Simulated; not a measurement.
Al: several calculations on one system

### Vibrations

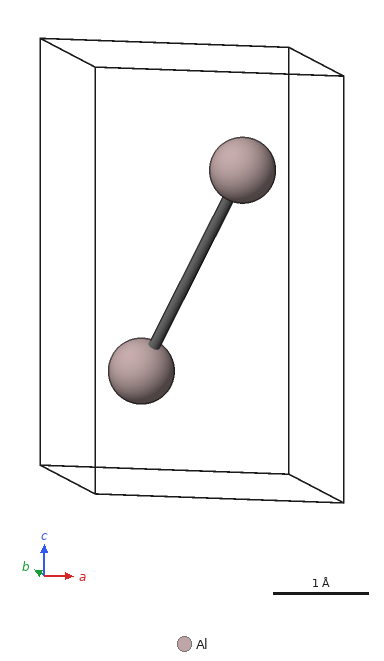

Normal modes of a crystal of Al relaxed at 7 GPa, space group P6₃/mmc (No. 194), at the zone centre. The picture is a ball-and-stick view of the cell of the calculation, seen slightly off an axis.

Computed with DFT LDA, scalar-relativistic, plane waves, PAW. Set-up: plane-wave cutoff 420 eV; k-point mesh 18 × 18 × 10; occupations fermi dirac; smearing width 0.15 eV; target pressure 7 GPa; no spin polarisation.

The frequencies depend somewhat on the k-mesh and the smearing.

> Give the spectrum at this point.

The calculation's cell holds 2 atoms, so there are 3 optical modes, in 2 levels. The optical modes span E₂g + B₁g. No level is unstable.

```
level  symmetry  frequency (cm⁻¹)      activity
    1       E₂g               168  Raman-active
    2       B₁g               361        silent
```

The modes drawn as arrows (one member of each degenerate set):

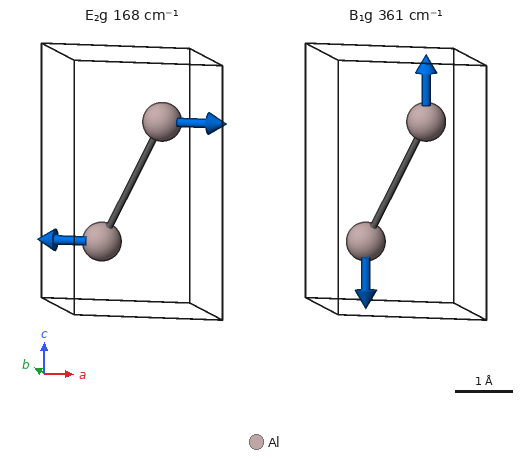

### Vibrations

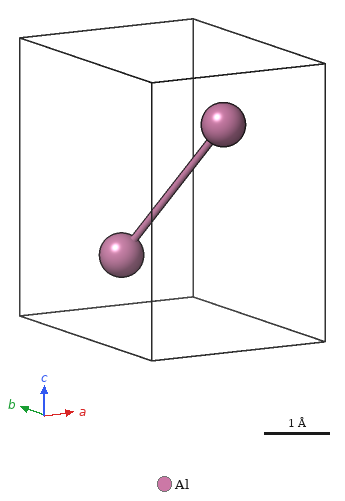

Lattice vibrations of solid Al at 0.98 times its rest volume, space group P6₃/mmc (No. 194), at the zone centre. The picture is a ball-and-stick view of the cell of the calculation, seen from a free direction.

The calculation used an electronic-structure code, DFT LDA, scalar-relativistic, plane waves, PAW. Set-up: plane-wave cutoff 420 eV; k-point mesh 18 × 18 × 10; occupations fermi dirac; smearing width 0.15 eV; no spin polarisation.

The frequencies depend somewhat on the k-mesh and the smearing.

Question: List the optical modes.

Answer: The calculation's cell holds 2 atoms, so there are 3 optical modes, in 2 levels. The optical modes span E₂g + B₁g. No level is unstable.

```tsv
level	symmetry	frequency (cm⁻¹)	activity
1	E₂g	151	Raman-active
2	B₁g	325	silent
```

The modes drawn as arrows (one member of each degenerate set):

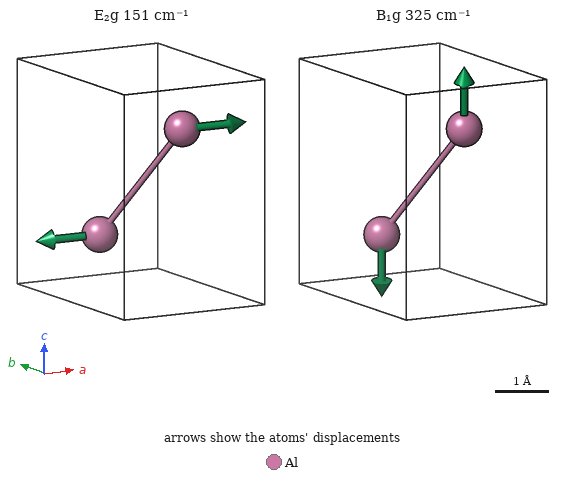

### One mode

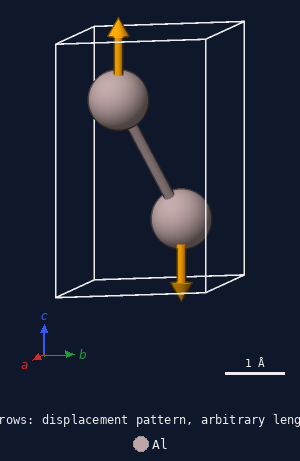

One vibrational mode of a crystal of Al relaxed at 18 GPa at the zone centre. The orange arrows are the displacements of the atoms (eigenvector over the root of the mass), of arbitrary overall length and sign. The picture is a ball-and-stick view of the cell of the calculation, seen slightly off an axis.

The calculation used DFT LDA, scalar-relativistic, plane waves, PAW. Settings: plane-wave cutoff 420 eV; k-point mesh 18 × 18 × 10; occupations fermi dirac; smearing width 0.15 eV; target pressure 18 GPa; no spin polarisation.

The frequencies depend somewhat on the k-mesh and the smearing.

### Give the symmetry, activity and frequency of this mode.

This is the B₁g mode at 12.6 THz, the highest optical level, silent by symmetry (neither infrared- nor Raman-active). All motion is along c; atoms of one kind move against one another, with no net shift of their sublattice.

### Softest mode

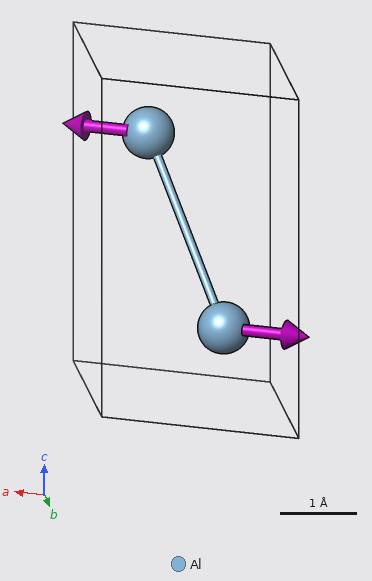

The lowest optical mode of crystalline Al, space group P6₃/mmc (No. 194), at the zone centre. The purple arrows are the displacements of the atoms (eigenvector over the root of the mass), of arbitrary overall length and sign. Style: ball-and-stick. Shown: the cell of the calculation, from a free direction.

Method: DFT LDA, scalar-relativistic, plane waves, PAW. Settings: plane-wave cutoff 420 eV; k-point mesh 18 × 18 × 10; occupations fermi dirac; smearing width 0.15 eV; no spin polarisation.

The frequencies depend somewhat on the k-mesh and the smearing.

### Is this crystal at a minimum with respect to the drawn distortion?

Yes: this softest mode has a real frequency, and so have all others here. That speaks for this wave vector alone: the rest of the zone isn't judged here. This is the E₂g mode (doubly degenerate; one member of the set is drawn) at 17.9 meV, the lowest optical level, Raman-active by symmetry. All motion is along a; atoms of one kind move against one another, with no net shift of their sublattice.

### Softest mode

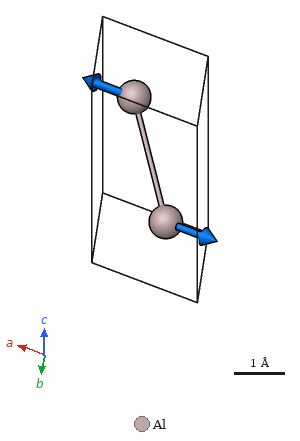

The lowest optical mode of a crystal of Al relaxed at 35 GPa, space group P6₃/mmc (No. 194), at the zone centre. Displacements are drawn as blue arrows; their common scale and sign are arbitrary. The picture is a ball-and-stick view of the cell of the calculation, seen from a free direction.

Computed with DFT LDA, scalar-relativistic, plane waves, PAW.

Input
```yaml
crystal:
  lattice:
    - [2.5960796774, 0.0, 0.0]
    - [-1.2980398387, 2.2482709508, 0.0]
    - [0.0, 0.0, 4.2476213782]
  atoms:
    - { symbol: Al, position: [0.6666666667, 0.3333333333, 0.75] }
    - { symbol: Al, position: [0.3333333333, 0.6666666667, 0.25] }
basis:
  ecutwfc: 420
kpoints:
  mp_grid: { grid: [18, 18, 10] }
hamiltonian:
  xc: lda
scf:
  occupations: { method: fermi_dirac, width: 0.15 }
output:
  eigenvalues: true
phonons:
  method: dfpt
  eigenvectors: true
```

Launched with:
```bash
dft run input.yaml --threads 1 --pin off --max-ram 3072MiB --backend cpu --events-out ev --progress --plain --runs-dir out
```

The frequencies depend somewhat on the k-mesh and the smearing.

Is the structure stable against all modes at this point?

Yes: this softest mode has a real frequency, and so have all others here. That speaks for this wave vector alone: the rest of the zone isn't judged here. This is the E₂g mode (doubly degenerate; one member of the set is drawn) at 227 cm⁻¹, the lowest optical level, Raman-active by symmetry. All motion is along a; atoms of one kind move against one another, with no net shift of their sublattice.

Run times: 5 timed runs behind this (LDA phonon) took 9.9 to 12 s of wall time each (median 11 s), on one thread of Intel Xeon 6975P-C (Granite Rapids). The hosts were shared, and the program was a development build.
